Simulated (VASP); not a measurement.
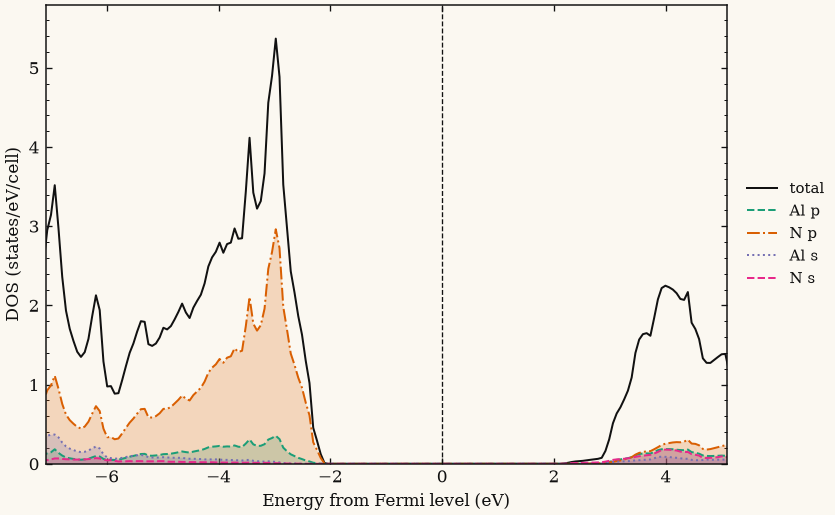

Density of states. Energies are counted from the Fermi level, put mid-gap where there is a gap. The partial curves are projected inside the PAW spheres; the rest of the total lies in parts that aren't drawn and between the spheres.

The material is wurtzite AlN, space group P6_3mc, 4 atoms in the cell; a = 3.113 Å, c = 4.982 Å (hexagonal axes).

Level of theory: PBE, VASP PAW PBE potentials, release 64 (Al, N), no spin polarisation, no spin-orbit coupling, 12×12×6 k mesh in the self-consistent step, 520 eV cutoff, Gaussian smearing of 0.03 eV; code VASP.

Metal or insulator, going by the density of states?

Answer. There is a gap; over the k points computed it is 4.19 eV.

Where is the tallest peak in the window, and which states make it?

Answer. The tallest peak in the window is at −3.0 eV; by projected weight it is N p (89 %).

Which states form the top of the valence band?

Answer. By projected weight, the top eV of the valence band is N p almost alone (inside the spheres).

The density of states was taken on a 18×18×9 mesh with the tetrahedron method. LDA, GGA and most meta-GGA functionals understate gaps.

Time and hardware: the VASP run behind this (4 atoms in its input) took 44 s (wall time) on 2 MPI ranks of AMD EPYC 7R13 (Zen 3). The command was `mpirun -np 2 vasp_std > vasp.out`. The host was shared, so the time is rough.
